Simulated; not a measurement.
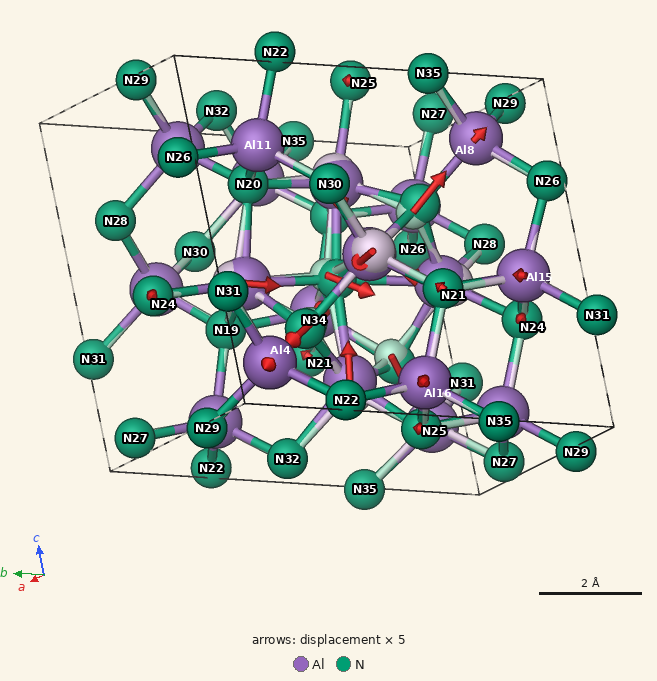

This is a relaxation of a defect cell of composition Al₁₈N₁₉ (cell charge −3). The starting structure is drawn faded, the final one solid; red arrows show the displacements, magnified 5 times.

A ball-and-stick model of the cell of the calculation (origin shifted), seen from a free direction.

Atoms near the defect were shaken at random by about 0.05 Å in each direction, so part of the fall in energy undoes that.

These are results of an electronic-structure code, DFT PBE, scalar-relativistic, plane waves, PAW, not measurements. (plane-wave cutoff 420 eV; k-point mesh 2 × 2 × 2; occupations gaussian; smearing width 0.02 eV; mesh shifted by (0.5, 0.5, 0.5); no spin polarisation; atoms relaxed in a fixed cell; force threshold 0.03 eV/Å; at most 40 steps)

**Describe the change and its energy.**

The energy falls by 4.176 eV per cell of the calculation in 4 geometry steps. Largest force component: 3.8 eV/Å at the start, 0.014 eV/Å at the end. The atom that moves furthest is an N atom (0.25 Å along [−1 −1 −1]). By element the largest moves are N 0.25 Å, Al 0.24 Å. The cell doesn't change. Some distances before and after: Al–N 2.525 → 2.114 Å, Al–N 2.484 → 2.114 Å, Al–N 1.887 → 2.064 Å, Al–N 1.909 → 2.064 Å. Among the angles between lasting bonds that change: N–Al–N 114.0° → 137.3°, N–Al–N 115.3° → 137.3°, N–Al–N 115.7° → 137.3°.

Limits of the set-up: the periodic images lie only 7.4 Å apart, so the values are limited by the cell's size; the cell is charged, on a uniform background, and energies carry no finite-size correction.

Run time: the PBE relaxation behind this (37 atoms in its input) needed 28 s (wall time) on 8 threads of Arm Neoverse V1, with a peak memory of 1.1 GiB. Launch command: `dft run input.yaml --threads 8 --pin off --max-ram 16384MiB --backend cpu --events-out ev --progress --plain --runs-dir out`. The host was shared, so the time is rough. The program was a development build.
